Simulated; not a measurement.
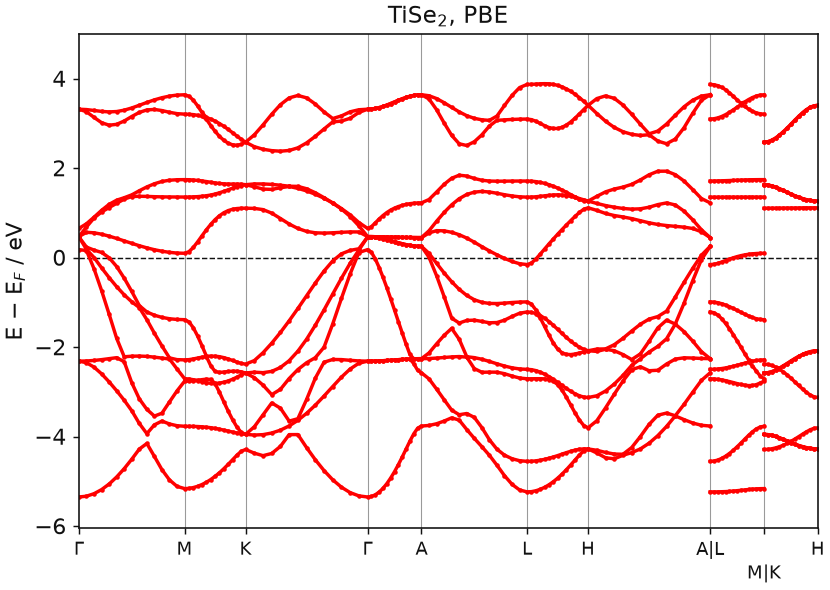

Band structure. Energies are counted from the Fermi level.

What lattice type does the k path imply?

Answer. A hexagonal (primitive) lattice: the path Γ–M–K–Γ–A–L–H–A|L–M|K–H runs through the special points of its Brillouin zone.

This input was run:

```yaml
crystal:
  lattice:
    - [3.536, 0.0, 0.0]
    - [-1.768, 3.0622658278, 0.0]
    - [0.0, 0.0, 6.004]
  atoms:
    - { symbol: Se, position: [0.6666666667, 0.3333333333, 0.7448] }
    - { symbol: Se, position: [0.3333333333, 0.6666666667, 0.2552] }
    - { symbol: Ti, position: [0.0, 0.0, 0.0] }
hamiltonian:
  xc: pbe
  pseudopotentials: { kind: paw, partial_waves: polarizable }
kpoints:
  mp_grid: { grid: [9, 9, 5] }
  band_path:
    path:
      - [[0.0, 0.0, 0.0], [0.5, 0.0, 0.0], [0.3333333333, 0.3333333333, 0.0], [0.0, 0.0, 0.0], [0.0, 0.0, 0.5], [0.5, 0.0, 0.5], [0.3333333333, 0.3333333333, 0.5], [0.0, 0.0, 0.5]]
      - [[0.5, 0.0, 0.5], [0.5, 0.0, 0.0]]
      - [[0.3333333333, 0.3333333333, 0.0], [0.3333333333, 0.3333333333, 0.5]]
    npoints: 14
scf:
  occupations: { method: fermi_dirac, width: 0.05 }
  n_extra_bands: 7
output:
  forces: true
  stress: true
  eigenvalues: true
  fatbands: false
```

System: CdI2-type TiSe$_{2}$, space group P-3m1 (No. 164), 3 atoms in the cell.

PBE, built-in PAW polarizable, no spin polarisation, no spin-orbit coupling, 9×9×5 k mesh, 420 eV cutoff, Fermi-Dirac smearing of 0.05 eV.

Is there a gap at the Fermi level?

Answer. A metal: 4 bands cross the Fermi level along this path.

Which levels at H lie nearest to the Fermi level?

Answer. At H the nearest levels lie 2.08 eV below and 1.11 eV above the Fermi level.

Spin-orbit coupling is left out, which matters for Se.

Run time: the PBE band structure behind this (3 atoms in its input) took 3.4 s of wall time on 2 threads of Intel Xeon 6975P-C (Granite Rapids). Launch command: `dft run input.yaml --threads 2 --pin off --max-ram 5120MiB --backend cpu --events-out ev --progress --plain --runs-dir out`. The host was shared with other jobs. The program was a development build.
